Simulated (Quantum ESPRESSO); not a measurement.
Relaxation of cell and atoms, with input and output: ZrO2 (part 1 of 2)

System: ZrO2 (P2₁/c, 12 atoms in the cell).
Method: Kohn-Sham DFT of a periodic cell, EV93, PseudoDojo 0.4.1 SR PBE standard (Quantum ESPRESSO 7.5).

The structure derives from an entry of the Crystallography Open Database. The run did not end well.

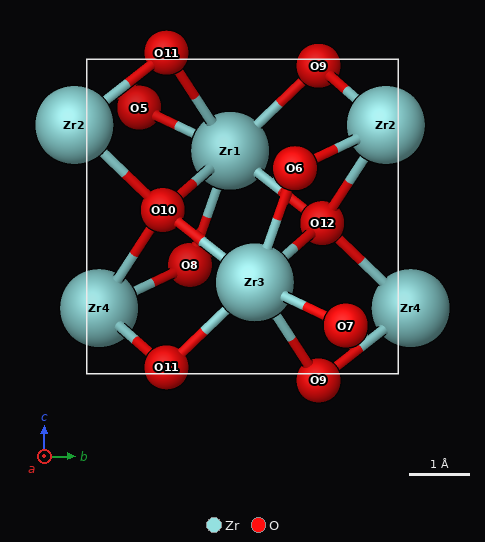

*The structure (ball-and-stick view of the cell of the calculation, along the a axis; atoms are numbered from 1 in the order of the input). An atom can appear more than once, as a periodic image.*

Near neighbours in the periodic cell (some may lie outside the picture): Zr has 7 O at 2.05 to 2.27 Å; O has 3 Zr at 2.05 to 2.16 Å; O has 4 Zr at 2.15 to 2.27 Å.

The input:
```
&CONTROL
  calculation = 'vc-relax'
  prefix = 'pwscf'
  outdir = './tmp'
  pseudo_dir = './pseudo'
  tprnfor = .true.
  tstress = .true.
  disk_io = 'low'
  nstep = 40
  forc_conv_thr = 0.0004
  etot_conv_thr = 1d-05
/
&SYSTEM
  ibrav = 0
  nat = 12
  ntyp = 2
  ecutwfc = 84
  nbnd = 62
  input_dft = 'ev93'
  occupations = 'smearing'
  smearing = 'fd'
  degauss = 0.00367493
/
&ELECTRONS
  conv_thr = 2.4d-09
  electron_maxstep = 120
  mixing_beta = 0.5
/
&IONS
  ion_dynamics = 'bfgs'
/
&CELL
  cell_dynamics = 'bfgs'
  press = 0
  press_conv_thr = 0.3
/
ATOMIC_SPECIES
Zr    91.2240 Zr.upf
O     15.9990 O.upf
CELL_PARAMETERS angstrom
   5.1487000000    0.0000000000    0.0000000000
   0.0000000000    5.2023000000    0.0000000000
  -0.8477618041    0.0000000000    5.2551587544
ATOMIC_POSITIONS angstrom
Zr     0.8210078209    2.3946186900    3.7259075569
Zr     3.0560494730    4.9957686900    4.1568305747
Zr     3.4799303750    2.8076813100    1.5292511975
Zr     1.2448887229    0.2065313100    1.0983281797
O     -0.3601410348    0.8765875500    4.4474408538
O      4.2371983287    3.4777375500    3.4352972778
O      4.6610792307    4.3257124500    0.8077179006
O      0.0637398672    1.7245624500    1.8198614766
O      1.4816379414    3.8710314300    5.1458514523
O      2.3954193524    1.2698814300    2.7368866793
O      2.8193002545    1.3312685700    0.1093073021
O      1.9055188435    3.9324185700    2.5182720751
K_POINTS automatic
3 3 3 0 0 0
```

Launched with:
```bash
OMP_NUM_THREADS=1 pw.x -in pw.in > pw.out
```

Log:
```
This program is part of the open-source Quantum ESPRESSO suite
     for quantum simulation of materials; please cite
         "P. Giannozzi et al., J. Phys.:Condens. Matter 21 395502 (2009);
         "P. Giannozzi et al., J. Phys.:Condens. Matter 29 465901 (2017);
         "P. Giannozzi et al., J. Chem. Phys. 152 154105 (2020);
          URL
     in publications or presentations arising from this work. More details at

     IMPORTANT: XC functional enforced from input :
     Exchange-correlation= EV93
                           (   1   4  25   0   0   0   0)
     Any further DFT definition will be discarded
     Please, verify this is what you really want

     Message from routine setup:
     using ibrav=0 with symmetry is DISCOURAGED, use correct ibrav instead

     G-vector sticks info
     --------------------
     sticks:   dense  smooth     PW     G-vecs:    dense   smooth      PW
     Sum        2557    2557    689                98819    98819   14015

     Using Slab Decomposition

     bravais-lattice index     =            0
     lattice parameter (alat)  =       9.7296  a.u.
     unit-cell volume          =     949.8946 (a.u.)^3
     number of atoms/cell      =           12
     number of atomic types    =            2
     number of electrons       =        96.00
     number of Kohn-Sham states=           62
     kinetic-energy cutoff     =      84.0000  Ry
     charge density cutoff     =     336.0000  Ry
     scf convergence threshold =      2.4E-09
     mixing beta               =       0.5000
     number of iterations used =            8  plain     mixing
     energy convergence thresh.=      1.0E-05
     force convergence thresh. =      4.0E-04
     press convergence thresh. =      3.0E-01
     Exchange-correlation= EV93
                           (   1   4  25   0   0   0   0)
     nstep                     =           40

     celldm(1)=   9.729633  celldm(2)=   0.000000  celldm(3)=   0.000000
     celldm(4)=   0.000000  celldm(5)=   0.000000  celldm(6)=   0.000000

     crystal axes: (cart. coord. in units of alat)
               a(1) = (   1.000000   0.000000   0.000000 )
               a(2) = (   0.000000   1.010410   0.000000 )
               a(3) = (  -0.164656   0.000000   1.020677 )

     reciprocal axes: (cart. coord. in units 2 pi/alat)
               b(1) = (  1.000000 -0.000000  0.161320 )
               b(2) = (  0.000000  0.989697 -0.000000 )
               b(3) = (  0.000000  0.000000  0.979742 )

     PseudoPot. # 1 for Zr read from file:
     Zr.upf
     Pseudo is Norm-conserving + core correction, Zval = 12.0
     Generated using ONCVPSP code by D. R. Hamann
     Using radial grid of 1622 points,  6 beta functions with:
                l(1) =   0
                l(2) =   0
                l(3) =   1
                l(4) =   1
                l(5) =   2
                l(6) =   2

     PseudoPot. # 2 for O  read from file:
     O.upf
     Pseudo is Norm-conserving + core correction, Zval =  6.0
     Generated using ONCVPSP code by D. R. Hamann
     Using radial grid of  936 points,  5 beta functions with:
                l(1) =   0
                l(2) =   0
                l(3) =   1
                l(4) =   1
                l(5) =   2

     atomic species   valence    mass     pseudopotential
     Zr               12.00    91.22400     Zr( 1.00)
     O                 6.00    15.99900     O ( 1.00)

      4 Sym. Ops., with inversion, found ( 2 have fractional translation)

   Cartesian axes

     site n.     atom                  positions (alat units)
         1        Zr     tau(   1) = (   0.1594592   0.4650919   0.7236599  )
         2        Zr     tau(   2) = (   0.5935575   0.9702971   0.8073554  )
         3        Zr     tau(   3) = (   0.6758852   0.5453185   0.2970170  )
         4        Zr     tau(   4) = (   0.2417870   0.0401133   0.2133215  )
         5        O      tau(   5) = (  -0.0699480   0.1702542   0.8637988  )
         6        O      tau(   6) = (   0.8229647   0.6754593   0.6672164  )
         7        O      tau(   7) = (   0.9052924   0.8401562   0.1568780  )
         8        O      tau(   8) = (   0.0123798   0.3349510   0.3534604  )
         9        O      tau(   9) = (   0.2877693   0.7518464   0.9994467  )
        10        O      tau(  10) = (   0.4652474   0.2466412   0.5315685  )
        11        O      tau(  11) = (   0.5475752   0.2585640   0.0212301  )
        12        O      tau(  12) = (   0.3700971   0.7637692   0.4891083  )

     number of k points=    10  Fermi-Dirac smearing, width (Ry)=  0.0037
                       cart. coord. in units 2pi/alat
        k(    1) = (   0.0000000   0.0000000   0.0000000), wk =   0.0740741
        k(    2) = (   0.0000000   0.0000000   0.3265807), wk =   0.1481481
        k(    3) = (   0.0000000   0.3298990   0.0000000), wk =   0.1481481
        k(    4) = (   0.0000000   0.3298990   0.3265807), wk =   0.2962963
        k(    5) = (   0.3333333   0.0000000   0.0537733), wk =   0.1481481
        k(    6) = (   0.3333333   0.0000000   0.3803540), wk =   0.1481481
        k(    7) = (   0.3333333   0.0000000  -0.2728074), wk =   0.1481481
        k(    8) = (   0.3333333   0.3298990   0.0537733), wk =   0.2962963
        k(    9) = (   0.3333333   0.3298990   0.3803540), wk =   0.2962963
        k(   10) = (   0.3333333   0.3298990  -0.2728074), wk =   0.2962963

     Dense  grid:    98819 G-vectors     FFT dimensions: (  60,  60,  60)

     Initial potential from superposition of free atoms

     starting charge      95.9905, renormalised to      96.0000
     Starting wfcs are   72 randomized atomic wfcs

     Self-consistent Calculation

     iteration #  1     ecut=    84.00 Ry     beta= 0.50
     Davidson diagonalization with overlap
     ethr =  1.00E-02,  avg # of iterations =  2.0

     total energy              =    -674.43834034 Ry
     estimated scf accuracy    <       6.39598422 Ry

     iteration #  2     ecut=    84.00 Ry     beta= 0.50
     Davidson diagonalization with overlap
     ethr =  6.66E-03,  avg # of iterations =  3.5

     total energy              =    -676.16301007 Ry
     estimated scf accuracy    <       2.05447821 Ry

     iteration #  3     ecut=    84.00 Ry     beta= 0.50
     Davidson diagonalization with overlap
     ethr =  2.14E-03,  avg # of iterations =  2.1

     total energy              =    -676.62889805 Ry
     estimated scf accuracy    <       0.05264247 Ry

     iteration #  4     ecut=    84.00 Ry     beta= 0.50
     Davidson diagonalization with overlap
     ethr =  5.48E-05,  avg # of iterations =  6.5

     total energy              =    -676.64830486 Ry
     estimated scf accuracy    <       0.01809200 Ry

     iteration #  5     ecut=    84.00 Ry     beta= 0.50
     Davidson diagonalization with overlap
     ethr =  1.88E-05,  avg # of iterations =  3.2

     total energy              =    -676.65318820 Ry
     estimated scf accuracy    <       0.00136641 Ry

     iteration #  6     ecut=    84.00 Ry     beta= 0.50
     Davidson diagonalization with overlap
     ethr =  1.42E-06,  avg # of iterations =  7.5

     total energy              =    -676.65359899 Ry
     estimated scf accuracy    <       0.00053614 Ry

     iteration #  7     ecut=    84.00 Ry     beta= 0.50
     Davidson diagonalization with overlap
     ethr =  5.58E-07,  avg # of iterations =  3.2

     total energy              =    -676.65382756 Ry
     estimated scf accuracy    <       0.00005023 Ry

     iteration #  8     ecut=    84.00 Ry     beta= 0.50
     Davidson diagonalization with overlap
     ethr =  5.23E-08,  avg # of iterations =  3.6

     total energy              =    -676.65383770 Ry
     estimated scf accuracy    <       0.00002920 Ry

     iteration #  9     ecut=    84.00 Ry     beta= 0.50
     Davidson diagonalization with overlap
     ethr =  3.04E-08,  avg # of iterations =  2.6

     total energy              =    -676.65384519 Ry
     estimated scf accuracy    <       0.00000051 Ry

     iteration # 10     ecut=    84.00 Ry     beta= 0.50
     Davidson diagonalization with overlap
     ethr =  5.33E-10,  avg # of iterations =  5.3

     total energy              =    -676.65384576 Ry
     estimated scf accuracy    <       0.00000069 Ry

[... 218 further cycles ...]
     iteration #  1     ecut=    84.00 Ry     beta= 0.50
     Davidson diagonalization with overlap
     c_bands:  1 eigenvalues not converged
     ethr =  1.00E-06,  avg # of iterations = 10.6

     total energy              =    -676.89789666 Ry
     estimated scf accuracy    <       0.00376000 Ry

     iteration #  2     ecut=    84.00 Ry     beta= 0.50
     Davidson diagonalization with overlap
     ethr =  3.92E-06,  avg # of iterations =  2.0

     total energy              =    -676.89818506 Ry
     estimated scf accuracy    <       0.00045965 Ry

     iteration #  3     ecut=    84.00 Ry     beta= 0.50
     Davidson diagonalization with overlap
     ethr =  4.79E-07,  avg # of iterations =  2.0

     total energy              =    -676.89825890 Ry
     estimated scf accuracy    <       0.00011256 Ry

     iteration #  4     ecut=    84.00 Ry     beta= 0.50
     Davidson diagonalization with overlap
     ethr =  1.17E-07,  avg # of iterations =  2.0

     total energy              =    -676.89828812 Ry
     estimated scf accuracy    <       0.00001464 Ry

     iteration #  5     ecut=    84.00 Ry     beta= 0.50
     Davidson diagonalization with overlap
     ethr =  1.53E-08,  avg # of iterations =  2.9

     total energy              =    -676.89829182 Ry
     estimated scf accuracy    <       0.00000054 Ry

     iteration #  6     ecut=    84.00 Ry     beta= 0.50
     Davidson diagonalization with overlap
     ethr =  5.65E-10,  avg # of iterations =  5.0

     total energy              =    -676.89829233 Ry
     estimated scf accuracy    <       0.00000019 Ry

     iteration #  7     ecut=    84.00 Ry     beta= 0.50
     Davidson diagonalization with overlap
     ethr =  2.03E-10,  avg # of iterations =  2.6

     total energy              =    -676.89829245 Ry
     estimated scf accuracy    <       0.00000003 Ry

     iteration #  8     ecut=    84.00 Ry     beta= 0.50
     Davidson diagonalization with overlap
     ethr =  3.30E-11,  avg # of iterations =  3.9

     total energy              =    -676.89829247 Ry
     estimated scf accuracy    <          4.9E-09 Ry

     iteration #  9     ecut=    84.00 Ry     beta= 0.50
     Davidson diagonalization with overlap
     ethr =  5.13E-12,  avg # of iterations =  3.3

     End of self-consistent calculation

          k = 0.0000 0.0000 0.0000 ( 12373 PWs)   bands (ev):
```

Timing: the EV93 cell relaxation behind this (12 atoms in its input) was stopped at its time limit after 40 min of wall time on one thread of AMD EPYC 7B13 (Zen 3). The host was shared, so the time is rough.
